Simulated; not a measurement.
System: GaSb3.

```
Ga Sb
1.0
     3.51743   -3.51743    0.00000
     3.51743    3.51743    0.00000
     0.00000    0.00000    7.42108
Ga Sb
2 6
Direct
  0.00000 0.00000 0.00000
  0.50000 0.50000 0.50000
  0.00000 0.50000 0.25000
  0.50000 0.00000 0.75000
  0.50000 0.00000 0.25000
  0.00000 0.50000 0.75000
  0.50000 0.50000 0.00000
  0.00000 0.00000 0.50000
```

Space group I4/mmm; a cell that goes back to a database of computed crystals (as listed there, or changed since), not necessarily the ambient phase; computed pressure about 4 GPa in this cell; PAW files of the earlier set (soft_1).

These are results of DFT PBEsol, scalar-relativistic, plane waves, PAW, not measurements.

**Predict the valence pseudo-density and electron localisation function between the atoms.**

Ga–Sb (3.10 Å): the density is about 0.19 e/Å³ at the midpoint; the ELF is about 0.40 at the midpoint.
Sb–Sb (3.10 Å): ρ is about 0.24 e/Å³ halfway; the ELF is about 0.45 at the midpoint.

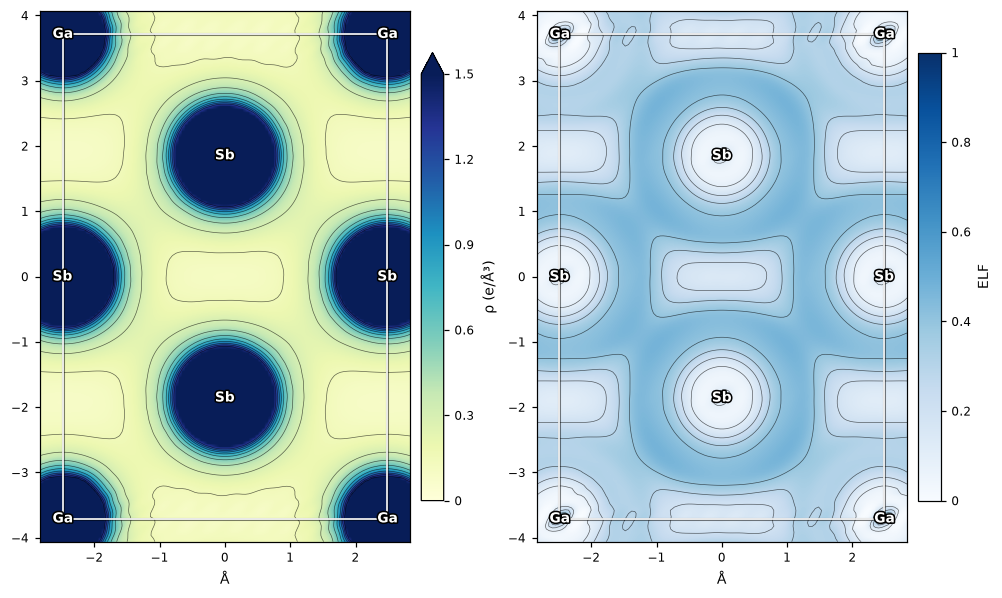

Computed valence pseudo-density and electron localisation function on the (100) plane of the conventional cell, in this order. 

In a PAW calculation such maps are meaningful between the atoms, not at the nuclei.

The PBEsol single point behind this (4 atoms in its input) took 24 s on 2 threads of Arm Neoverse N1, with a peak memory of 0.52 GiB. Command: `dft run input.yaml --threads 2 --pin off --max-ram 4096MiB --backend cpu --events-out ev --progress --plain --runs-dir out`. The host was shared with other jobs. The program was a development build.
